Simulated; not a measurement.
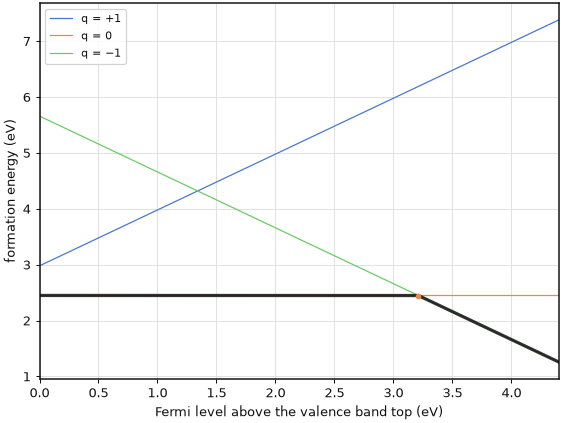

The picture above shows the formation energy of each charge state against the Fermi level for interstitial (added H) in BN. The thick line follows the lowest charge state; the axis spans the host's computed gap.

The given structure:
```xyz
4
Lattice="2.5122 0.0000 0.0000 -1.2561 2.1756 0.0000 0.0000 0.0000 8.3432" Properties=species:S:1:pos:R:3 pbc="T T T"
B     0.0000    1.4504    2.0858
B     1.2561    0.7252    6.2574
N     0.0000    1.4504    6.2574
N     1.2561    0.7252    2.0858
```

Computed with an electronic-structure code: charge states of a point defect in a periodic supercell, each relaxed, energies over the elements' standard states with the Fermi level at the host's valence band top, point-charge and potential alignment terms added, no band filling term, levels over that top; plane waves with PAW datasets; energies extrapolated to zero smearing. Level: PBE, allowed.

- host atoms in supercell: 48
- wave cutoff: 420 eV
- k mesh: 3×3×3
- occupations: Gaussian
- smearing width: 0.01 eV
- k shift: (0, 0, 0) (mesh steps)
- start displacement: 0 Å
- defect kind: interstitial
- added element: H
- defect place: (0, 0, 0) (fraction of the host cell vector)
- host gap: 4.399 eV
- static dielectric xx yy zz: (5.47, 5.47, 2.14)

### At which Fermi levels does the stable charge change?

The stable charge changes at 3.21 eV (0/−1) above the valence band top.

### Which charge is stable in p-type, intrinsic and n-type conditions?

Of the charges run, the lowest is 0 at the valence band top, 0 at mid-gap and −1 at the conduction band bottom, 4.40 eV higher.

### What is the formation energy at mid-gap?

With the Fermi level at mid-gap the formation energy is 2.5 eV against the elements' standard states.

Limits of the calculation: a crossing between the sampled k points may be missed; charged cell in a neutralising background; odd k mesh can miss points on the zone edge; potential alignment in doubt; small supercell; symmetry that the supercell leaves at the site kept.

Wall-clock times: PBE single point (48 atoms), 11 s on 4 threads of Arm Neoverse V1; PBE relaxation (3 runs, 49 atoms), 2.7 to 5.4 min each on 4 threads of Arm Neoverse N1. Launch command: `dft run input.yaml --threads 4 --pin off --max-ram 8192MiB --backend cpu --events-out ev --progress --plain --runs-dir out`. Each time covers all that its run computed. The machines were shared, so the times are rough. The program was a development build.
